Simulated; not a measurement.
Geometry relaxation of Al₂Ru (part 3 of 3)

Al₂Ru (slab, 9 atoms in the cell); DFT r2SCAN, scalar-relativistic, plane waves, PAW, no spin polarisation; cutoff 500 eV, 10×7×1 k-mesh, Gaussian smearing of 0.1 eV. The structure derives from a Materials Project entry. The input holds or restrains some coordinates. It belongs to a series of runs on one base structure; here: clean slab, lower half held.

Geometry of the input (Å; fractional positions):
```
3.1218  0.0000  0.0000
-1.5609  4.5018  0.0000
0.0000  0.0000  24.7862
Al 0.7001  0.4002  0.3429
Al 0.4201  0.8403  0.3805
Ru 0.1202  0.2404  0.4208
Al 0.8203  0.6406  0.4611
Al 0.5404  0.0807  0.4987
Ru 0.2404  0.4809  0.5389
Al 0.9405  0.8811  0.5792
Al 0.6606  0.3212  0.6168
Ru 0.3607  0.7213  0.6571
```

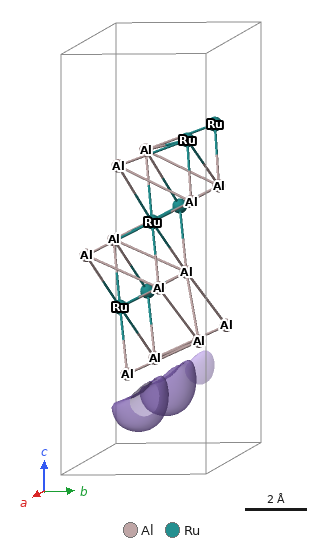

Isosurface of the electron localisation function at 0.8 (purple), seen slightly off an axis. Only the valence region is drawn (cores and ρ < 0.01 e/Å³ removed). Sticks mark near contacts. Values along some short contacts: Al–Ru (2.43 Å): the ELF is about 0.45 at the midpoint; no shared electron pair. Al–Al (2.67 Å): the ELF is about 0.50 at the midpoint; no localised pair between them.

## Results in brief

```tsv
quantity	value
outcome	converged under the restraints of the input
electrons treated	66
free energy	−20916.0385 eV
work function, top face	3.97 eV
work function, bottom face	4.27 eV
Fermi energy	2.347 eV
gap on the k-point mesh	none (metallic)
final volume	348.34 Å³
work function (upper face)	3.97 eV
largest force (length of the vector) at the end, held atoms and coordinates included	0.621 eV/Å
wall time	12 min (CPU time 22 min)
peak memory	1.6 GiB
```

## Remarks

Warnings of the run: the k-point mesh lowers the symmetry that the run can use; the exchange-correlation potential is rough where the density is thin.

Hardware used: 2 threads of Intel Xeon at 2.5 GHz (Skylake/Cascade Lake). The host was shared, and the program was a development build.
